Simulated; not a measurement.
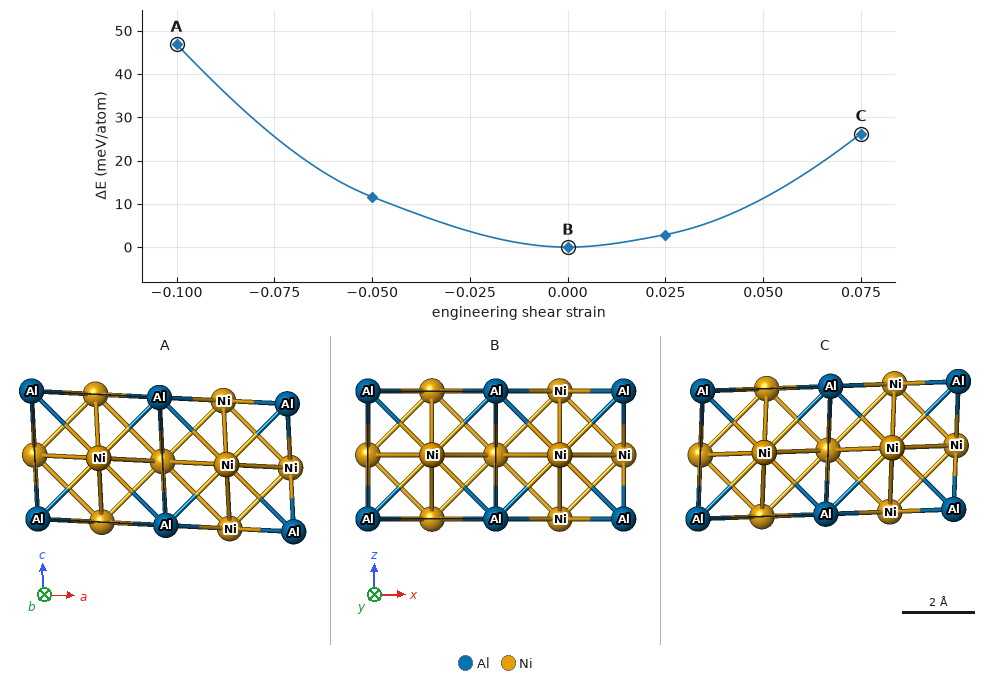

Energy scan for a crystal of AlNi$_{3}$ (Pm-3m), in which the cell is strained in shear in the xz plane, with the atoms kept at their fractional coordinates. x, y and z are the Cartesian axes of the input. The lettered frames are marked on the plot. Style: ball-and-stick. Shown: the cell of the calculation, repeated 2 × 2 × 1 with one cell outlined, along the b axis.

Method: DFT PBE, scalar-relativistic, plane waves, PAW. Set-up: plane-wave cutoff 420 eV; k-point mesh 14 × 14 × 14; occupations gaussian; smearing width 0.15 eV; collinear spin. Energies (free energies at the smearing named) are counted from the relaxed crystal.

> Describe the profile.

Of the computed points the lowest is at the strain 0.00, 0.0 meV/atom. The end points stand at 46.9 meV/atom (−0.10) and 26.2 meV/atom (0.075). The distortion takes the space group from Pm-3m to Cmmm. At the strain −0.10 the cell of the drawing goes a 3.567 → 3.571 Å, c 3.567 → 3.571 Å, β 90.0° → 95.7°.

Cost: 5 of the runs behind this (PBE single point; inputs of 4 atoms) needed 67 to 71 s of wall time each (median 68 s), on 1 to 2 threads of Intel Xeon 6975P-C (Granite Rapids) or Intel Xeon at 2.5 GHz (Skylake/Cascade Lake). The hosts were shared with other jobs. The program was a development build.
